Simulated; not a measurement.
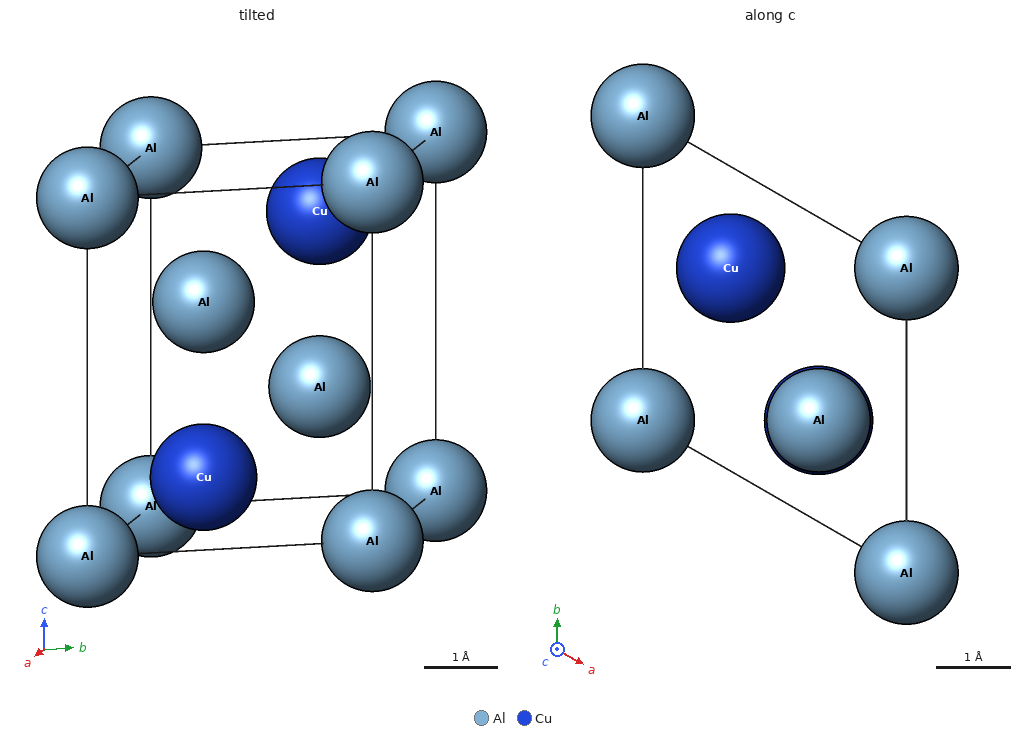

Spheres-only representation of a periodic structure, projected slightly off an axis and along the c axis. The parallelepiped is the conventional unit cell.

Al₃Cu₂, space group P-3m1 (No. 164), a = 4.143 Å, b = 4.143 Å, c = 5.040 Å, α = 90.00°, β = 90.00°, γ = 120.00°. The model was built from a structure listed in the Materials Project. Earlier steps of the study may have refined or changed the cell and positions. A calculation with the program used it as input.

This one geometry was computed with an electronic-structure code (DFT, plane waves, PAW) at three levels of theory: r2SCAN, LDA and PBE.

Which level gives the highest pressure at this volume, and what does that say about its equilibrium volume?

Answer. Highest: PBE (0.0 GPa), which points to the largest equilibrium volume. Lowest, with the smallest volume: LDA (-6.7 GPa). Levels within 0.5 GPa of each other can't be told apart.

How does the band gap change with the level of theory?

Answer. All levels give a metal.

Collect the results in a table.

Answer.
| level | cutoff (eV) | k-mesh of the run's cell | gap (eV) | pressure (GPa) |
| --- | --- | --- | --- | --- |
| r2SCAN | 500 | 12×12×8 | metal | -3.3 |
| LDA | 420 | 12×12×8 | metal | -6.7 |
| PBE | 420 | 12×12×8 | metal | 0.0 |

Gaps are taken on the k-mesh, the band path or extra points of each run.

Wall-clock times with 5 atoms in the input: PBE single point, 71 s on one thread of Intel Xeon 6975P-C (Granite Rapids); LDA single point, 1.9 min on one thread (processor not recorded); r2SCAN single point, 2.7 min on one thread (processor not recorded). Each time covers all that its run computed. Some hosts were shared, so the times are rough. The program was a development build.
